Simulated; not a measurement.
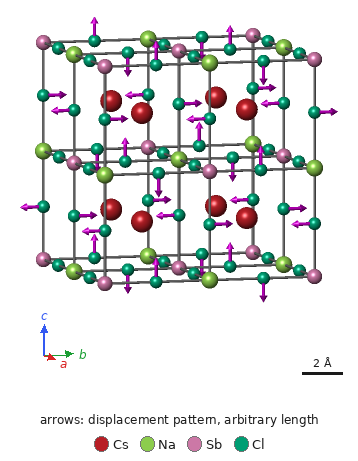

One vibrational mode of a crystal of Cs2NaSbCl6 at the zone centre. The purple arrows are the displacements of the atoms (eigenvector over the root of the mass), of arbitrary overall length and sign. A ball-and-stick model of the conventional cell (4 times the calculation's cell), seen slightly off an axis. Lengths and directions refer to the drawn axes. Only the shorter bonds are drawn.

These are results of an electronic-structure code, DFT PBE, scalar-relativistic, plane waves, PAW, not measurements. Settings: plane-wave cutoff 420 eV; k-point mesh 4 × 4 × 4; occupations gaussian; smearing width 0.05 eV; no spin polarisation.

Frequencies are those without the non-analytic (LO–TO) term.

**Describe the mode and give its frequency.**

This is the T₁g mode (triply degenerate; one member of the set is drawn) at 20i cm⁻¹, the lowest optical level, silent by symmetry (neither infrared- nor Raman-active). The Cs and Na and Sb atoms stay at rest; atoms of one kind move against one another, with no net shift of their sublattice. The frequency is imaginary, so the structure is unstable against this distortion. Freezing in the drawn pattern lowers the space group from Fm-3m to I4/m (No. 87).

The PBE phonon run behind this took 1.9 min of wall time on 2 threads of Arm Neoverse N1, with a peak memory of 0.77 GiB. Launch command: `dft run input.yaml --threads 2 --pin off --max-ram 5120MiB --backend cpu --events-out ev --progress --plain --runs-dir out`. The host was shared with other jobs. The program was a development build.
